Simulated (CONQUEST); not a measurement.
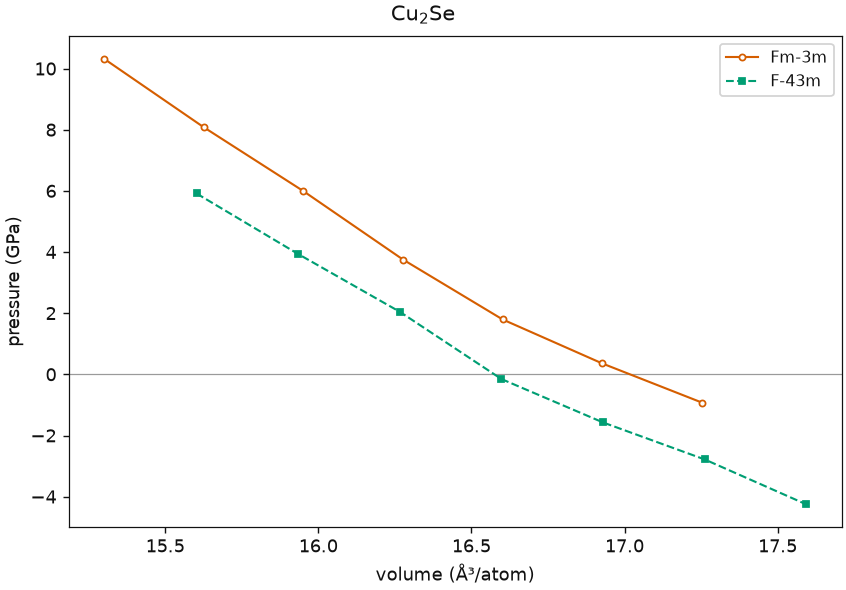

Calculation (CONQUEST 1.3): DFT in numerical atomic orbitals with pseudopotentials, no spin polarisation; energies at scaled volumes of the given cell, shape and fractions fixed, counted from the fit's minimum, third-order Birch-Murnaghan fit. Level: PBE.

```
       setting              value
   occupations        Fermi–Dirac
smearing width            0.05 eV
    potentials  PseudoDojo NC PBE
```

**Figure.** Pressure against volume, with one curve for each structure, for Cu₂Se.

Settings that differ: Fm-3m: k mesh 7×7×5; F-43m: k mesh 6×6×4.

The fitted equilibrium volumes, smallest first, are F-43m 16.597, Fm-3m 17.000 Å³/atom. The fitted bulk moduli, smallest first, are Fm-3m 78.3, F-43m 83.6 GPa. For Fm-3m, the pressure falls from 10.33 GPa at volume 15.30 Å³/atom to −0.92 GPa at 17.25 Å³/atom, and changes sign near 17.02 Å³/atom. For F-43m, the pressure falls from 5.92 GPa at volume 15.60 Å³/atom to −4.25 GPa at 17.59 Å³/atom, and changes sign near 16.58 Å³/atom.

Cost: of two timed runs behind this (PBE equation of state), the shorter took 16 min of wall time and the longer 17 min, on one thread of Intel Xeon Platinum 8488C (Sapphire Rapids). The hosts were shared, so the times are rough.
